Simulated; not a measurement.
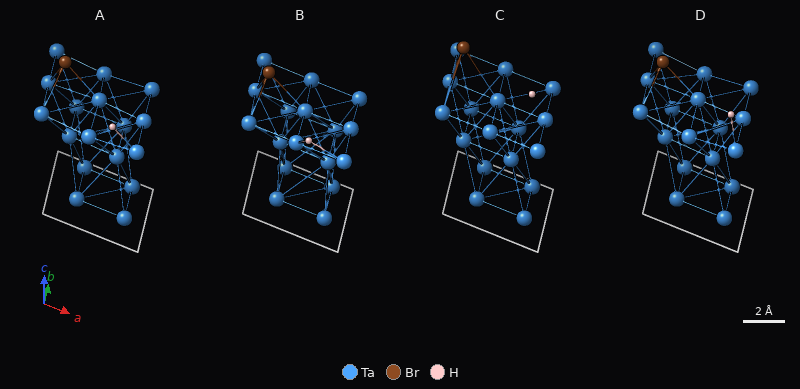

4 geometries from one constrained relaxation of a slab of composition Ta12HBr (cut from the Fm-3m phase), in shuffled order. Style: ball-and-stick. Shown: the cell of the calculation, outlined in the plane, without the vacuum, from a free direction.

Case: 1 HBr a cell, flat, over a hollow Ta-Ta-Ta site. The slab is the (1 1 1) face of Ta with HBr on it. 4 atoms are held fixed.

Level of theory: DFT PBE+D3(BJ), scalar-relativistic, plane waves, PAW. (plane-wave cutoff 420 eV; k-point mesh 4 × 4 × 1; occupations gaussian; smearing width 0.1 eV; no spin polarisation; dipole correction; atoms relaxed in a fixed cell; force threshold 0.04 eV/Å; at most 100 steps)

> Put them in the order of the run, from the start to the converged end.

C, D, A, B. They are steps 0, 6, 12, 20, at +5.212 eV per cell of the calculation, +3.854 eV per cell of the calculation, +1.746 eV per cell of the calculation relative to the last. After 19 accepted moves (20 points after the start) the energy has fallen by 5.212 eV per cell of the calculation. The largest force component goes from 0.72 to 0.031 eV/Å. The line search rejected the trial step at point 19 of the run, counted from 0. The largest move is that of the H atom, 2.57 Å at 39° to the normal (−c side). By element the largest moves are H 2.57 Å, Br 1.27 Å, Ta 0.90 Å. The lattice vectors keep their values. Among the contacts that change: H–Ta 4.208 → 1.989 Å, H–Ta 3.814 → 2.032 Å, Br–H 1.529 → 3.130 Å, H–Ta 3.028 → 2.047 Å. New bonds form, among them: H–Ta (3.81 → 2.03 Å), H–Ta (4.21 → 1.99 Å). Bonds break, among them: Br–H (1.53 → 3.13 Å).

Limits of the set-up: the periodic images lie only 5.9 Å apart, so the values are limited by the cell's size.

The PBE+D3(BJ) relaxation behind this (14 atoms in its input) took 4 min on 4 threads of Intel Xeon Platinum 8488C (Sapphire Rapids), with a peak memory of 1.9 GiB. Command: `dft run input.yaml --threads 4 --pin off --max-ram 10240MiB --backend cpu --events-out ev --progress --plain --runs-dir out`. The host was shared, and the program was a development build.
